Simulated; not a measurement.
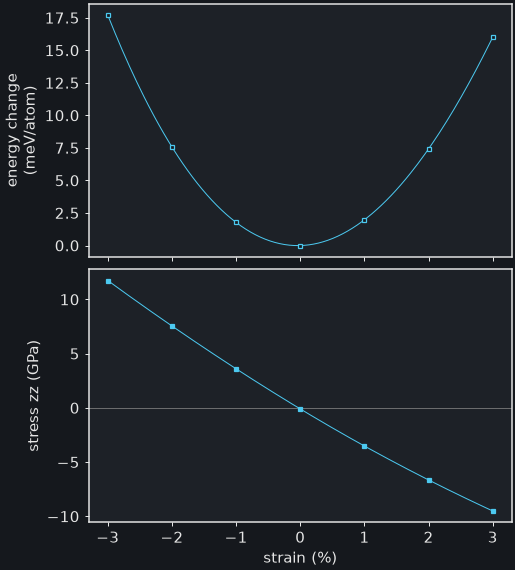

The picture above shows the energy change and stress zz against strain for TaMo, space group Cmmm (No. 65).

Cell as given: a = 3.236 Å, b = 4.659 Å, c = 4.482 Å, α = 90.00°, β = 90.00°, γ = 90.00°; 4 atoms.

Computed with an electronic-structure code: energy, stress and cell of a relaxed crystal along a series of strains, atoms and what the cell freedom names relaxed within the symmetry; stress is positive in compression; plane waves with PAW datasets, Γ-centred k mesh; energies extrapolated to zero smearing. Level: PBE, no spin polarisation.

| setting | value |
| --- | --- |
| wave cutoff | 420 eV |
| k mesh | 14×10×10 |
| occupations | Gaussian |
| smearing width | 0.1 eV |
| strain kind | stretch along c with a and b held |
| cell freedom | cell held, only c stretched |

Q: Does the undistorted structure sit at the bottom of the curve?

A: Yes: the energy rises on both sides of the starting structure, which is therefore a minimum along this path.

Q: How does the stress zz vary with strain?

A: It falls from 11.75 GPa at strain −3 % to −9.50 GPa at 3 %, and changes sign near 0 %.

Q: Is there a gap?

A: No, the levels on the k mesh show a metal at every point.

Caveats: given cell holds a small stress on this mesh.

Cost: 6 timed runs behind this (PBE single point; inputs of 4 atoms) took 14 to 17 s of wall time each (median 15 s), on one thread (processor not recorded). The program was a development build.
